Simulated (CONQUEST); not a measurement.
# A series of single points on TlBi2

System: TlBi2 (P6/mmm, 6 atoms in the cell).
Method: Kohn-Sham DFT of a periodic cell, PBEsol, PseudoDojo NC PBEsol, no spin polarisation (CONQUEST 1.3).

The 7 runs differ only in the geometry, by an even scaling of the cell at fixed fractional positions. The structure derives from a Materials Project entry.

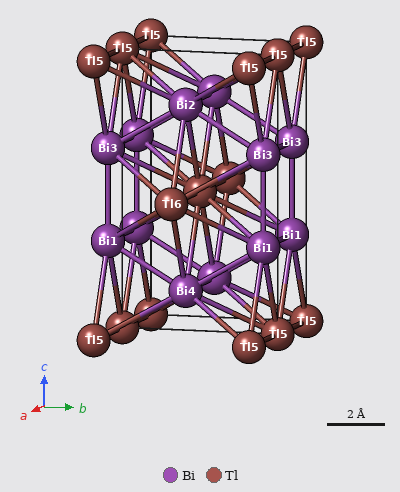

Figure 1. The structure of run 4 (ball-and-stick view of the cell of the calculation, repeated 2 × 1 × 1, seen slightly off an axis; atoms are numbered from 1 in the order of the input). An atom can appear more than once, as a periodic image.

### Input of run 4
```
IO.Title TlBi2
IO.Coordinates coords.dat
IO.FractionalAtomicCoords T
IO.Iprint 2
IO.Iprint_init 1
General.NumberOfSpecies 2
General.PseudopotentialType hamann
AtomMove.TypeOfRun static
AtomMove.FullStress T
Grid.PointsAlongX 32
Grid.PointsAlongY 60
Grid.PointsAlongZ 96
DM.SolutionMethod diagon
Diag.MPMesh T
Diag.GammaCentred T
Diag.MPMeshX 8
Diag.MPMeshY 5
Diag.MPMeshZ 3
Diag.kT 0.00183747
minE.SCTolerance 1e-6
SC.MaxIters 100
IO.AtomChargeOutput T
%block ChemicalSpeciesLabel
1 208.980 Bi
2 204.380 Tl
%endblock
```

Command:
```bash
OMP_NUM_THREADS=1 Conquest
```

Lattice vectors (Å) and fractional positions of run 4:
```
   3.393756    0.000000    0.000000
   0.000000    5.708665    0.000000
   0.000000    0.000000    9.887697
Bi  0.500000  0.000000  0.333333
Bi  0.500000  0.500000  0.833333
Bi  0.500000  0.000000  0.666667
Bi  0.500000  0.500000  0.166667
Tl  0.000000  0.000000  0.000000
Tl  0.000000  0.500000  0.500000
```

Run 5 has the same physical settings and fractional positions; its lattice vectors (Å) are:
```
   3.416231    0.000000    0.000000
   0.000000    5.746471    0.000000
   0.000000    0.000000    9.953180
```

### Results, with one run withheld

| run | volume per atom (Å³) | free energy per atom, from the lowest run given (meV) | pressure (GPa) |
| --- | --- | --- | --- |
| 1 | 30.011 | 5.75 | 1.73 |
| 2 | 30.650 | 0.91 | 0.71 |
| 3 | 31.289 | 0.00 | −0.21 |
| 4 | 31.927 | 2.70 | −1.13 |
| 5 | 32.566 | ? | ? |
| 6 | 33.204 | 18.11 | −2.54 |
| 7 | 33.843 | 29.38 | −3.08 |

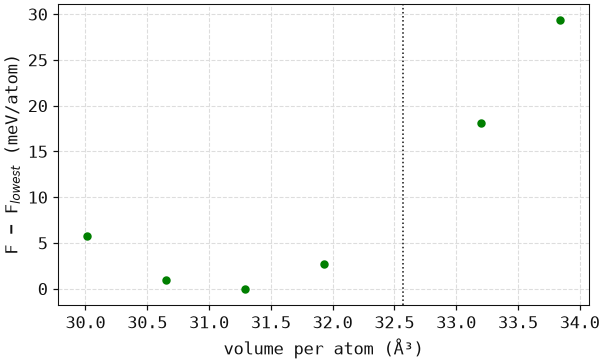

Figure 2. Free energy per atom of the runs given; the dotted line marks run 5.

Estimate the energy of run 5 from the others.

A cubic polynomial in V^(−2/3) (the Birch–Murnaghan form), fitted to the 6 runs given, misses them by at most 0.16 meV per atom. With x = V^(−2/3) − 0.09968 Å⁻², it reads F = 1.8674 − 2834.7 x + 9.7223e+05 x² + 5.9737e+06 x³ (meV per atom). At run 5 it gives 8.99 meV per atom, and the run itself gives 9.08. The slope of the fit gives a pressure −dF/dV of −1.91 GPa there, and the run prints −2.03 GPa. The two needn't agree exactly: the fit is approximate, and the printed stress carries an error of its own. The fit has its minimum at 31.099 Å³ per atom, where V d²F/dV² gives 46.7 GPa. Cell shape and fractional positions are held, so this is the stiffness under even scaling; the relaxed bulk modulus wasn't computed.

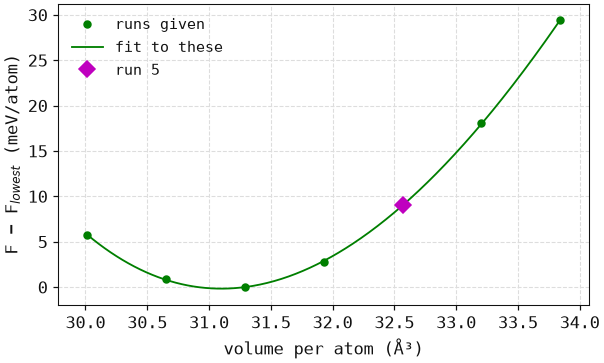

Figure 3. The fit and the withheld run.

### Some lines of the output (run 5)
```
[...]
          DFT Total Energy                 :      -449.032874505363566 Ha
          Free Energy (E-TS)               :      -449.041897713650201 Ha
          DFT Total Energy                 :      -449.039814666153688 Ha
          Free Energy (E-TS)               :      -449.041404292222524 Ha
          DFT Total Energy                 :      -449.040162421058426 Ha
          Free Energy (E-TS)               :      -449.041368111509371 Ha
          DFT Total Energy                 :      -449.040195173320626 Ha
          Free Energy (E-TS)               :      -449.041359148319998 Ha
          DFT Total Energy                 :      -449.040210639690031 Ha
          Free Energy (E-TS)               :      -449.041359235812308 Ha
          DFT Total Energy                 :      -449.040210902151216 Ha
      | Free Energy as E-TS      =      -449.041359235812308 Ha
      |* DFT total energy        =      -449.040210902151216 Ha
    force: Average pressure:     -2.02855723 GPa
```

Notes: Spin–orbit coupling is left out, which matters for Bi and Tl. With a small basis of atomic orbitals these values can differ much from converged plane-wave results.

Cost: 7 timed runs behind this (PBEsol equation of state) took 1.7 to 1.9 min of wall time each (median 1.9 min), on one thread of AMD EPYC 7R43 (Zen 3). The hosts were shared with other jobs, which can slow a run.
